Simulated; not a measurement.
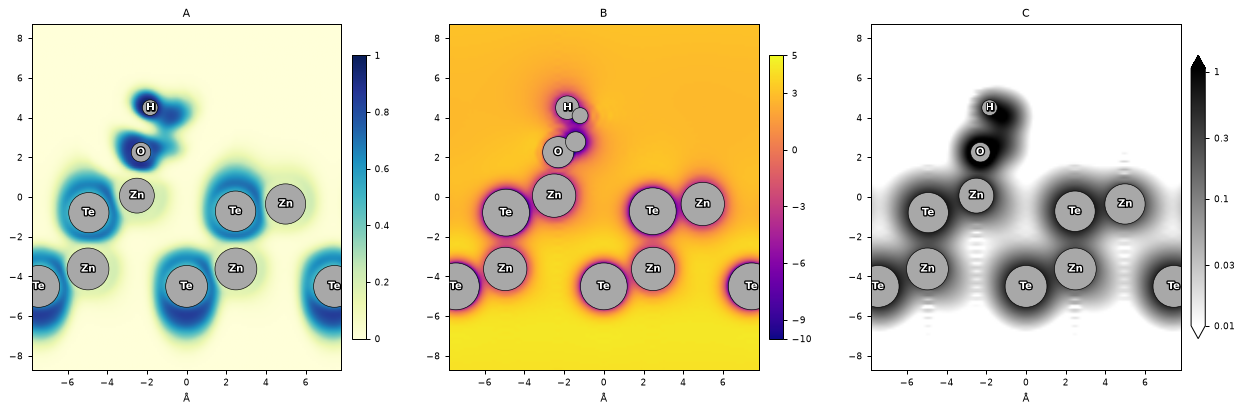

Zn$_{8}$Te$_{8}$H$_{2}$CO$_{2}$ (slab): 3 fields on the (110) plane of the calculation cell, a cut from vacuum to vacuum, with unlabelled colour scales. Grey discs cover the atomic cores.

Relaxed with some atoms held in place (force components of up to 0.5 eV/Å remain on those).

The calculation used an electronic-structure code, DFT PBE+D3(BJ), scalar-relativistic, plane waves, PAW.

```cif
data_structure
_symmetry_space_group_name_H-M 'P 1'
_symmetry_Int_Tables_number 1
_cell_length_a 8.6036
_cell_length_b 8.6036
_cell_length_c 25.4174
_cell_angle_alpha 90.000
_cell_angle_beta 90.000
_cell_angle_gamma 120.000
_cell_volume 1629.37
loop_
_atom_site_label
_atom_site_type_symbol
_atom_site_fract_x
_atom_site_fract_y
_atom_site_fract_z
_atom_site_occupancy
Te1 Te 0.50000 0.00000 0.31475 1
Te2 Te 0.50000 0.50000 0.31475 1
Te3 Te 0.00000 0.00000 0.31475 1
Te4 Te 0.00000 0.50000 0.31475 1
Zn1 Zn 0.16667 0.83333 0.34929 1
Zn2 Zn 0.16667 0.33333 0.34929 1
Zn3 Zn 0.66667 0.83333 0.34929 1
Zn4 Zn 0.66667 0.33333 0.34929 1
Te5 Te 0.65986 0.83200 0.45998 1
Te6 Te 0.66642 0.33546 0.46363 1
Te7 Te 0.16876 0.82979 0.46089 1
Te8 Te 0.17088 0.34316 0.46079 1
Zn5 Zn 0.33524 0.67128 0.49459 1
Zn6 Zn 0.32805 0.16462 0.47777 1
Zn7 Zn 0.83452 0.67306 0.47965 1
Zn8 Zn 0.83554 0.16643 0.47803 1
O1 O 0.34157 0.50205 0.65311 1
C1 C 0.32712 0.51777 0.60120 1
O2 O 0.34793 0.65620 0.58063 1
H1 H 0.37105 0.61751 0.66893 1
H2 H 0.29381 0.39389 0.57960 1
```

Question: Match the panels to the quantities (electron localisation function, electrostatic potential energy of an electron and valence pseudo-density).

Answer: Panel A: electron localisation function. Panel B: electrostatic potential energy of an electron (low next to the atoms, rising into the space between them). Panel C: valence pseudo-density. From the grid: Zn–O (2.20 Å): the density is about 0.32 e/Å³ at the midpoint; the ELF peaks at about 0.90 in the valence shell of O, 0.6 Å from its nucleus, and is about 0.15 at the midpoint; no shared electron pair shows on this line.

The PBE+D3(BJ) relaxation behind this (21 atoms in its input) took 18 min of wall time on 4 threads of Arm Neoverse V1, with a peak memory of 4.6 GiB. Command: `dft run input.yaml --threads 4 --pin off --max-ram 10240MiB --backend cpu --events-out ev --progress --plain --runs-dir out`. The host was shared, so the time is rough. The program was a development build.
